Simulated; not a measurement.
# Two runs on LiBe

System: LiBe (P4/mmm, 2 atoms in the cell).
Method of run A: Kohn-Sham DFT of a periodic cell, PBE, all-electron LAPW, scalar-relativistic, no spin polarisation.

The structure derives from a Materials Project entry. Text and figures count atoms from 1; the logs count them from 0 in places.

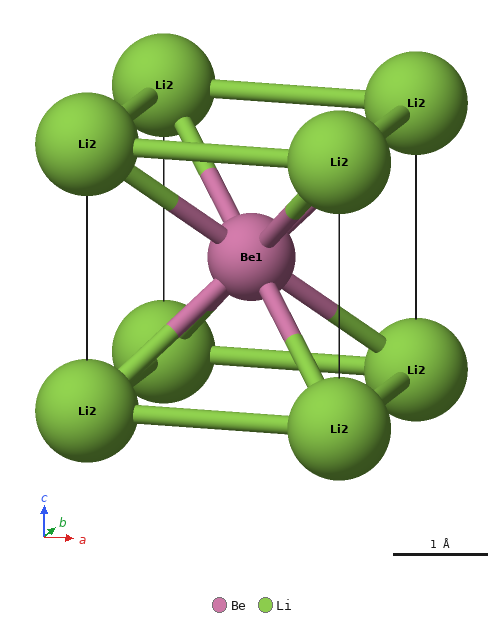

**Figure 1.** The structure as given in the input (ball-and-stick view of the cell of the calculation, seen slightly off an axis; atoms are numbered from 1 in the order of the input).

Input, run A:
```yaml
crystal:
  lattice:
    - [2.811153, 0.0, 0.0]
    - [0.0, 2.811153, 0.0]
    - [0.0, 0.0, 2.92359912]
  atoms:
    - { symbol: Be, position: [0.5, 0.5, 0.5] }
    - { symbol: Li, position: [0.0, 0.0, 0.0] }
kpoints:
  mp_grid: { grid: [9, 9, 9] }
scf:
  occupations: { method: fermi_dirac, width: 0.05 }
hamiltonian:
  xc: pbe
  pseudopotentials: { kind: all_electron, lapw: { basis_error: 0.001 } }
output:
  forces: true
  stress: true
  eigenvalues: true
```

Launched with:
```bash
dft run input.yaml --threads 1 --pin off --max-ram 3072MiB --backend cpu --events-out ev --progress --plain --runs-dir out
```

Hardware: 1 thread of Arm Neoverse V2, 24 GiB of memory available, shared host.

Output, shortened to warnings, some set-up lines, iterations and results (run A):
```
Basis set: ecut = 112.05125357514515 eV, 65 PW (Γ), exchange–correlation at level 2
Symmetry: 16 space group operations
k-points: 75 of 729
Initial density: superposition of atomic densities (chi_scale 0.1, normalization cell, long waves kept (reshape's long-wave potential 0.00 eV rms))
[...]
SCF iter   1: F=—  HF=-605.845440 eV  |F-HF|=—  |Δ(HF+E_count)|=         —  Δρ=6.37e-3  dr2=7.74e-3  ethr=1.11e-4  ⟨swp⟩=3.7  Hψ=4936  notcnv=0
SCF iter   2: F=—  HF=-605.843298 eV  |F-HF|=—  |Δ(HF+E_count)|=   2.14e-3  Δρ=4.11e-3  dr2=3.65e-3  ethr=1.11e-4  ⟨swp⟩=2.0  Hψ=1615  notcnv=0
SCF iter   3: F=—  HF=-605.843523 eV  |F-HF|=—  |Δ(HF+E_count)|=   2.25e-4  Δρ=4.56e-4  dr2=4.56e-5  ethr=6.55e-7  ⟨swp⟩=2.0  Hψ=2792  notcnv=0
SCF iter   4: F=—  HF=-605.843542 eV  |F-HF|=—  |Δ(HF+E_count)|=   1.83e-5  Δρ=5.37e-5  dr2=6.21e-7  ethr=6.52e-7  ⟨swp⟩=2.0  Hψ=1618  notcnv=0
SCF iter   5: F=-605.843542 eV  HF=-605.843542 eV  |F-HF|=1.02e-9  |Δ(HF+E_count)|=   2.87e-7  Δρ=2.61e-6  dr2=1.20e-9  ethr=8.87e-9  ⟨swp⟩=2.3  Hψ=1651  notcnv=0
SCF 1 converged in 5 iterations: F = -605.843542 eV  dr2 = 1.20e-9
SCF converged after 5 iterations
Free energy (F): -605.843542 eV
Harris-Foulkes:  -605.843542 eV  (|F-HF|=1.02e-9)
Internal energy: -605.834031 eV  (E = F + TS)
E sigma→0 (E₀):  -605.838786 eV
Entropy (-TS):   -0.009511 eV (-4.756 meV/atom)
Fermi energy:    3.558537 eV
--- Per-component energies (eV) ---
  E_band       = -273.368201
  E_kinetic    = 601.155625
  E_xc         = -129.318391
  E_electrostatic = -1077.671265  (all electrons and nuclei)
  E_smearing   = -0.009511  (= −TS)
  E_closure    = 0.000000  (closes the sum)
  E_atoms      = -600.965344  (free atoms, spherical and without spin; not in F)
  Σ components = -605.843542   (vs F -605.843542, Δ=0.00e0)
  Basis errors (estimates in eV, not in F): energy 9.0e-4 per atom: plane waves 8.7e-4 (4.8e-4 summed), levels above the bands 5.7e-62, relativity 6.2e-9, radial functions 2.9e-5, core shells 0.0e0; eigenvalues (radial functions only) 1.8e-5; not estimated: angular momenta, meshes, grids; target …
--- Forces (eV/Å), atoms counted from 1 ---
  atom   1  Be    -0.00000000     0.00000000     0.00000000
  atom   2  Li     0.00000000    -0.00000000     0.00000000
  max |Σ_I F_I| component: 1.01e-30 eV/Å
--- Stress (GPa, compression-positive) ---
       -2.335439      -0.000000      -0.000000
       -0.000000      -2.335439      -0.000000
       -0.000000      -0.000000       0.256433
  P = ⅓ Tr σ = -1.4715 GPa (-14.715 kbar)
```

Run B used a changed input.

The two runs side by side:

| quantity | run A | run B |
| --- | --- | --- |
| outcome | converged | converged |
| free energy per atom (eV) | −302.9218 | −302.9211 |
| energy per atom, smearing taken to zero (eV) | −302.9194 | −302.9187 |
| gap on the mesh (eV) | 0.00 | 0.00 |
| pressure (GPa) | −1.47 | −0.10 |
| volume per atom (Å³) | 11.55 | 11.22 |
| largest force (eV/Å) | 0.000 | 0.000 |
| SCF iterations | 5 | 5 |
| irreducible k-points | 75 | 75 |
| plane waves at Γ | 65 | 81 |
| wall time (shared host) | 1.6 s | 1.5 s |

Which change of the input explains these differences?

The change (lines with − go, lines with + come):
```diff
-    - [0.0, 0.0, 2.92359912]
+    - [0.0, 0.0, 2.83926453]
```

With the same functional and potentials, run B lies 0.7 meV per atom higher. The pressure goes from −1.47 to −0.10 GPa. The volume per atom goes from 11.55 to 11.22 Å³. The number of SCF iterations is the same. The plane waves at Γ go from 65 to 81.

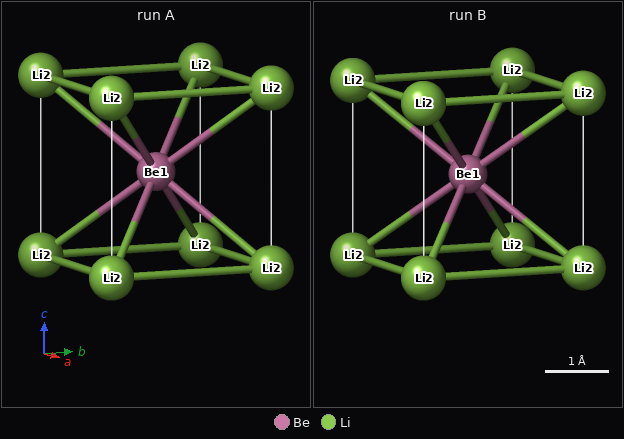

**Figure 2.** The two input geometries at one scale (ball-and-stick view of the cell of the calculation, seen slightly off an axis). The atoms keep their places relative to the cell (all moves are under 0.005 Å). The volume changes by −2.9 %, with a = b stay at 2.811 Å, c 2.924 → 2.839 Å (−2.9 %). Among the contacts that change: Be1–Li2 2.467 → 2.443 Å.

Output, shortened to warnings, some set-up lines, iterations and results (run B):
```
Basis set: ecut = 115.87867944079774 eV, 81 PW (Γ), exchange–correlation at level 2
Symmetry: 16 space group operations
k-points: 75 of 729
Initial density: superposition of atomic densities (chi_scale 0.1, normalization cell, long waves kept (reshape's long-wave potential 0.00 eV rms))
[...]
SCF iter   1: F=—  HF=-605.844158 eV  |F-HF|=—  |Δ(HF+E_count)|=         —  Δρ=6.21e-3  dr2=6.50e-3  ethr=9.29e-5  ⟨swp⟩=3.7  Hψ=4960  notcnv=0
SCF iter   2: F=—  HF=-605.841891 eV  |F-HF|=—  |Δ(HF+E_count)|=   2.27e-3  Δρ=3.99e-3  dr2=3.03e-3  ethr=9.28e-5  ⟨swp⟩=2.0  Hψ=1575  notcnv=0
SCF iter   3: F=—  HF=-605.842163 eV  |F-HF|=—  |Δ(HF+E_count)|=   2.72e-4  Δρ=4.73e-4  dr2=4.55e-5  ethr=6.52e-7  ⟨swp⟩=2.0  Hψ=2749  notcnv=0
SCF iter   4: F=—  HF=-605.842182 eV  |F-HF|=—  |Δ(HF+E_count)|=   1.88e-5  Δρ=4.59e-5  dr2=4.02e-7  ethr=6.50e-7  ⟨swp⟩=2.0  Hψ=1576  notcnv=0
SCF iter   5: F=-605.842182 eV  HF=-605.842182 eV  |F-HF|=1.19e-9  |Δ(HF+E_count)|=   2.25e-7  Δρ=2.25e-6  dr2=7.93e-10  ethr=5.75e-9  ⟨swp⟩=2.7  Hψ=1646  notcnv=0
SCF 1 converged in 5 iterations: F = -605.842182 eV  dr2 = 7.93e-10
SCF converged after 5 iterations
Free energy (F): -605.842182 eV
Harris-Foulkes:  -605.842182 eV  (|F-HF|=1.19e-9)
Internal energy: -605.832635 eV  (E = F + TS)
E sigma→0 (E₀):  -605.837409 eV
Entropy (-TS):   -0.009547 eV (-4.774 meV/atom)
Fermi energy:    3.724452 eV
--- Per-component energies (eV) ---
  E_band       = -271.987934
  E_kinetic    = 601.733053
  E_xc         = -129.523813
  E_electrostatic = -1078.041874  (all electrons and nuclei)
  E_smearing   = -0.009547  (= −TS)
  E_closure    = 0.000000  (closes the sum)
  E_atoms      = -600.965344  (free atoms, spherical and without spin; not in F)
  Σ components = -605.842182   (vs F -605.842182, Δ=0.00e0)
  Basis errors (estimates in eV, not in F): energy 8.4e-4 per atom: plane waves 8.1e-4 (4.5e-4 summed), levels above the bands 3.9e-64, relativity 2.1e-9, radial functions 2.8e-5, core shells 0.0e0; eigenvalues (radial functions only) 1.7e-5; not estimated: angular momenta, meshes, grids; target …
--- Forces (eV/Å), atoms counted from 1 ---
  atom   1  Be    -0.00000000     0.00000000     0.00000000
  atom   2  Li     0.00000000     0.00000000     0.00000000
  max |Σ_I F_I| component: 1.23e-31 eV/Å
--- Stress (GPa, compression-positive) ---
       -0.377102       0.000000       0.000000
        0.000000      -0.377102       0.000000
        0.000000       0.000000       0.451734
  P = ⅓ Tr σ = -0.1008 GPa (-1.008 kbar)
```
